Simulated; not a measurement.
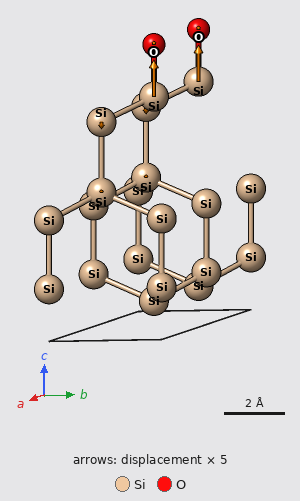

A constrained relaxation of a slab of composition Si6O (cut from the Fd-3m phase). The starting structure is drawn; orange arrows show the displacements, 5 times their true length.

Style: ball-and-stick. Shown: the 2 × 1 repeat of the cell, outlined in the plane, without the vacuum, slightly off an axis.

Case: O put at a top Si site. The slab is the (1 1 1) face of Si with O on it. 3 atoms are held fixed.

Computed with DFT PBEsol, scalar-relativistic, plane waves, PAW.

The input:
```yaml
crystal:
  lattice:
    - [3.8417168278, 0.0, 0.0]
    - [-1.9208584139, 3.327024367, 0.0]
    - [0.0, 0.0, 26.0576844733]
  atoms:
    - { symbol: Si, position: [0.3333333333, 0.6666666667, 0.3261993601] }
    - { symbol: Si, position: [0.0, 0.0, 0.3562936366] }
    - { symbol: Si, position: [0.0, 0.0, 0.4465764664] }
    - { symbol: Si, position: [0.6666666667, 0.3333333333, 0.4759187077] }
    - { symbol: Si, position: [0.6666666667, 0.3333333333, 0.5684832977] }
    - { symbol: Si, position: [0.3333333333, 0.6666666667, 0.5943515468] }
    - { symbol: O, position: [0.3333333333, 0.6666666667, 0.6626615304], spin: 2.0 }
basis:
  ecutwfc: 420
kpoints:
  mp_grid: { grid: [9, 9, 1] }
hamiltonian:
  xc: pbesol
scf:
  occupations: { method: gaussian, width: 0.05 }
output:
  forces: true
  eigenvalues: true
  populations: true
  write_density: true
  write_potential: true
  elf: true
  volumetric_format: npy
magnetization:
  spin_polarized: true
relax:
  adjacent_minimum: "off"
  f_tol: 0.03
  max_steps: 70
  constraints: [{ sites: [0, 1, 2] }]
efield:
  axis: 3
  dipole_correction: true
  ramp_width: 0.04
```

Run as
```bash
dft run input.yaml --threads 1 --pin off --max-ram 2560MiB --backend cpu --events-out ev --progress --plain --runs-dir out
```

Question: Which element moves most?

Answer: Silicon: up to 0.26 Å, against 0.03 Å for oxygen.

Question: Describe the change and its energy.

Answer: The largest move is that of Si6, 0.26 Å along the normal (+c). Largest moves by element: Si 0.26 Å, O 0.03 Å. The lattice vectors keep their values. Some distances before and after: Si6–O7 1.780 → 1.553 Å, Si5–Si6 2.318 → 2.425 Å, Si4–Si5 2.412 → 2.337 Å. Bond angles that change, for instance: Si6–Si5–Si6 111.9° → 104.7°, Si5–Si6–O7 106.9° → 113.9°, Si4–Si5–Si6 106.9° → 113.9°. The energy falls by 0.747 eV per cell of the calculation in 5 accepted moves (7 points after the start). Largest force component left free by the constraints: 4.7 eV/Å at the start, 0.0021 eV/Å at the end. The line search rejected the trial step at point 2 of the run, counted from 0. 1 step only repeated the SCF at the same geometry. Cost: 2.7 min on 1 thread of Intel(R) Xeon(R) 6975P-C (Granite Rapids), on a shared host, peak memory 0.64 GiB.

Limits of the set-up: the periodic images lie only 3.8 Å apart, so the values are limited by the cell's size.
